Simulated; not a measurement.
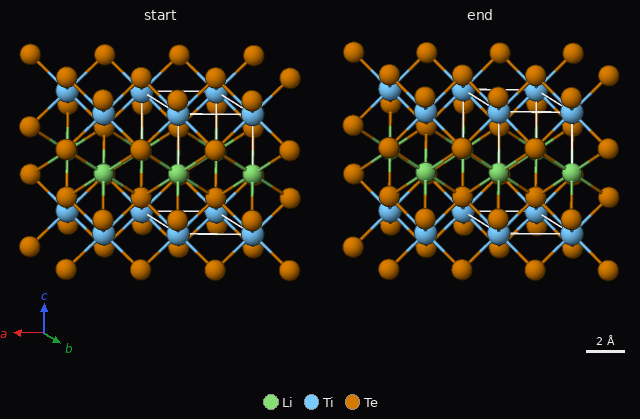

The structure of solid LiTiTe2 (built on the database type) before (left) and after (right) a relaxation, at one scale.

The picture is a ball-and-stick view of the cell of the calculation, repeated 2 × 1 × 1 with one cell outlined, seen from a free direction.

Case: structure listed in a database for this formula (P-3m1, No. 164).

Level of theory: DFT PBE, scalar-relativistic, plane waves, PAW. Set-up: plane-wave cutoff 420 eV; k-point mesh 12 × 12 × 8; occupations gaussian; smearing width 0.1 eV; no spin polarisation; cell and atoms relaxed; force threshold 0.01 eV/Å; at most 80 steps.

Q: Describe what moved and what it gained.

A: Over 5 accepted moves (6 points after the start) the energy falls by 16.2 meV per cell of the calculation. The largest force component goes from 0.046 to under 0.0001 eV/Å. The pressure goes from −0.90 to 0.00 GPa. The SCF was repeated once at an unchanged geometry on a basis and grid sized afresh for the cell, which shifted the energy by 0.3 meV per cell of the calculation at most. The largest moves relative to the cell, 0.007 Å, are those of Te atoms. Li and Ti stay in place. The drawn cell changes as follows: a = b 4.002 → 3.930 Å (−1.8 %), c 6.879 → 6.978 Å (+1.4 %); the volume changes by −2.2 %. Near-neighbour distances that change, for instance: Li–Te 2.928 → 2.907 Å, Te–Ti 2.834 → 2.819 Å. The space group stays P-3m1 (No. 164).

Run time: the PBE cell relaxation behind this (4 atoms in its input) took 2.5 min of wall time on one thread of Arm Neoverse V1, with a peak memory of 0.57 GiB. Launch command: `dft run input.yaml --threads 1 --pin off --max-ram 2560MiB --backend cpu --events-out ev --progress --plain --runs-dir out`. The host was shared with other jobs. The program was a development build.
